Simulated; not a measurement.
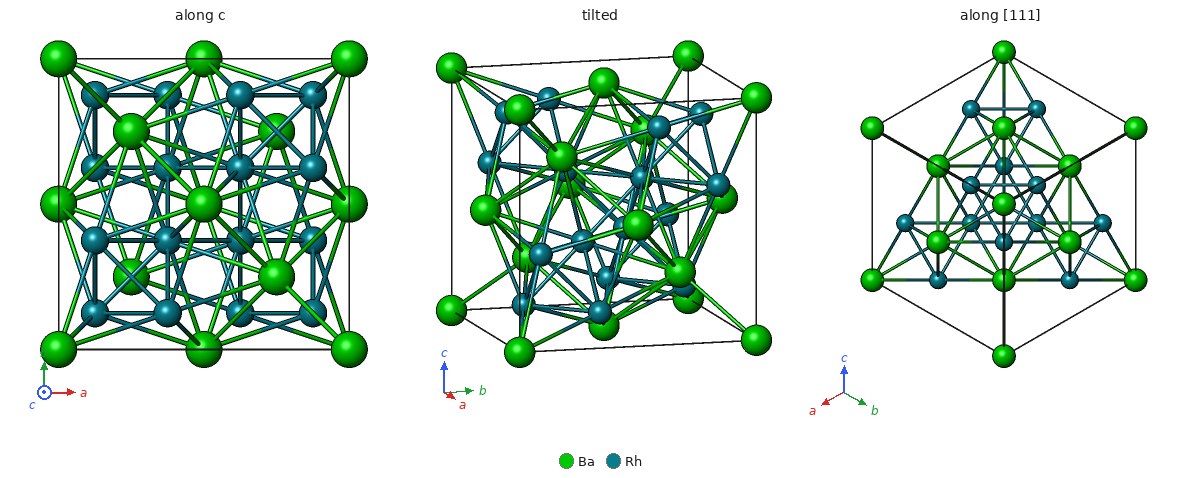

Crystal structure, ball-and-stick style, seen along the c axis, slightly off an axis and along [111]. The frame is the conventional unit cell; atoms at its boundary are shown with their periodic copies.

Bond cut-offs: Ba–Ba up to 3.76 Å, Ba–Rh up to 3.68 Å, Rh–Rh up to 3.13 Å (cut-off distances).

### What ratio of elements does the structure have?

BaRh2. The cell holds 8 Ba, 16 Rh, counting shared atoms by their share.

### What kind of lattice is this?

Face-centred cubic.

### Which prototype does it follow?

Cubic Laves phase (C15, MgCu₂ type).

### What surrounds each Rh atom?

Six Ba and six Rh.

### In how many dimensions do the bonds extend?

The bonds build a three-dimensional framework.

Origin of the cell: a structure listed in the Materials Project. Earlier steps of the study may have refined or changed the cell and positions. A calculation with the program used it as input.

Time and hardware: a run of the PBE single point behind this (6 atoms in its input) took 14 s (wall time) on one thread of Arm Neoverse V2, with a peak memory of 0.44 GiB. The host was shared, so the time is rough. The program was a development build.
